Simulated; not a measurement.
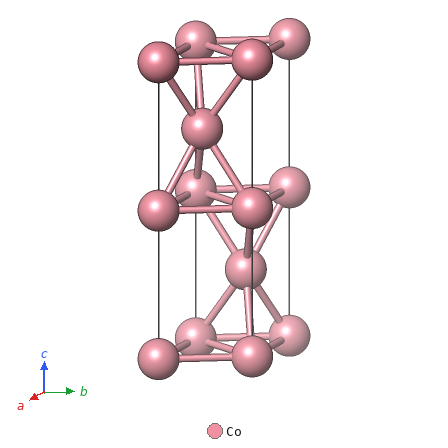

System: Co, space group P6_3/mmc (No. 194). The picture shows the cell.

Structure:
```yaml
crystal:
  lattice:
    - [2.45521, 0.00000, 0.00000]
    - [-1.22761, 2.12628, 0.00000]
    - [0.00000, 0.00000, 7.96484]
  atoms:
    - { symbol: Co, position: [0.00000, 0.00000, 0.00000] }
    - { symbol: Co, position: [0.33333, 0.66667, 0.25000] }
    - { symbol: Co, position: [0.00000, 0.00000, 0.50000] }
    - { symbol: Co, position: [0.66667, 0.33333, 0.75000] }
```

Method: energy, stress and cell of a relaxed crystal along a series of strains, atoms and what the cell freedom names relaxed within the symmetry; plane waves with PAW datasets, Γ-centred k mesh; energies extrapolated to zero smearing. Level: PBEsol, collinear spin. The state reached is ferromagnetic.

wave cutoff 420 eV; k mesh 24×24×8; occupations Gaussian; smearing width 0.1 eV; strain kind biaxial in the ab plane; cell freedom length and tilt of c free.

What does the calculation give for the energy change against strain? The strain takes the values −6, −4, −2, 0, 2, 4 %.

The energy rises on both sides of the starting structure, which is therefore the lowest of these points. The energy change is 157 meV/atom at strain −6 % and 47 meV/atom at 4 %; the lowest computed point is at strain 0 % (0 meV/atom). The solid is metallic at every point.

```json
{"strain (%)": "-6", "energy change (meV/atom)": "157"}
{"strain (%)": "-4", "energy change (meV/atom)": "65"}
{"strain (%)": "-2", "energy change (meV/atom)": "15"}
{"strain (%)": "0", "energy change (meV/atom)": "0"}
{"strain (%)": "2", "energy change (meV/atom)": "12"}
{"strain (%)": "4", "energy change (meV/atom)": "47"}
```

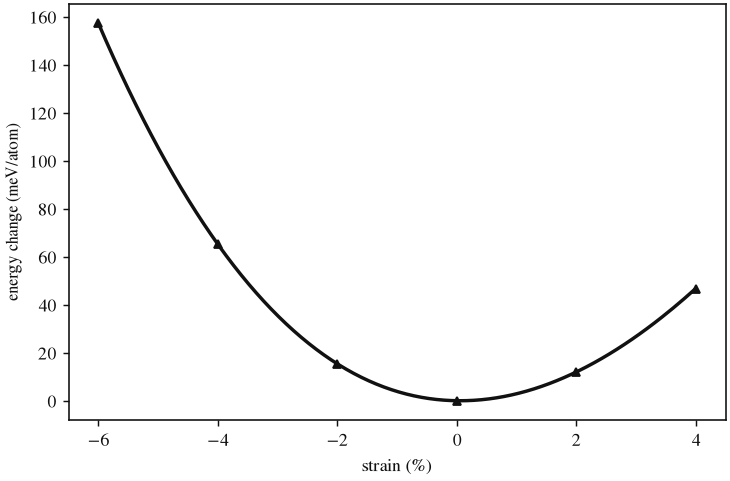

Keep in mind: given cell holds a small stress on this mesh.

Wall time of the runs with 4 atoms in the input: PBEsol single point, 1.9 min on one thread of Arm Neoverse V1; PBEsol cell relaxation (5 runs), 2.4 to 2.7 min each on one thread of Intel Xeon 6975P-C (Granite Rapids). Launch command: `dft run input.yaml --threads 1 --pin off --max-ram 2560MiB --backend cpu --events-out ev --progress --plain --runs-dir out`. The times give a sense of scale, and aren't a controlled comparison. The hosts were shared, and the program was a development build.
